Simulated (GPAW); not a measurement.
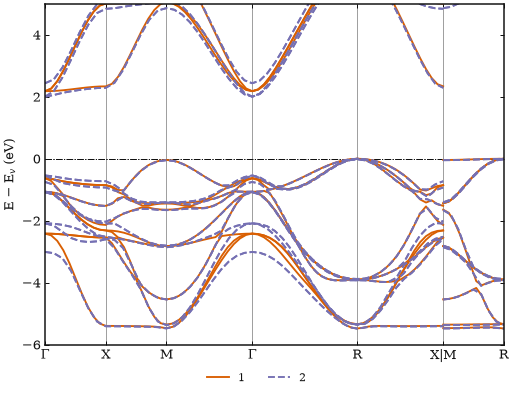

Band structures of cubic perovskite-type KTaO₃, space group Pm-3m, 5 atoms in the cell (cubic a = 3.988 Å), by two methods on the same cell. Each is counted from its own valence-band top.

### Which curve is which? The methods: PBE+SOC, PBE.

1 is PBE; 2 is PBE+SOC. PBE gives a gap of 2.18 eV along the path and PBE+SOC gives a gap of 2.00 eV along the path. Spin-orbit coupling splits levels that are degenerate without it.

Settings. PBE: PAW data sets generated in the run's folder for this functional, no spin polarisation, no spin-orbit coupling, 6×6×6 k mesh, 800 eV cutoff, Fermi-Dirac smearing of 0.05 eV (GPAW 26.7.0). PBE+SOC: GPAW PAW data sets (gpaw-data 1.2.1), spin-orbit coupling, no magnetisation, 6×6×6 k mesh, 800 eV cutoff, Fermi-Dirac smearing of 0.05 eV (GPAW).

The cell is at 6 GPa in PBE+SOC and 6 GPa in PBE. LDA, GGA and most meta-GGA functionals understate gaps. PBE+SOC: spin-orbit coupling was added after a scalar SCF, so levels and gaps hold it while energy, forces, pressure and moments don't. PBE+SOC: this program's spin-orbit splittings come out too wide for heavy elements.

Cost: of two timed runs behind this (PBE band structure; inputs of 5 atoms), the shorter took 96 s of wall time and the longer 2.3 min, on one thread of Arm Neoverse V1 or Intel Xeon 6975P-C (Granite Rapids). The hosts were shared with other jobs.
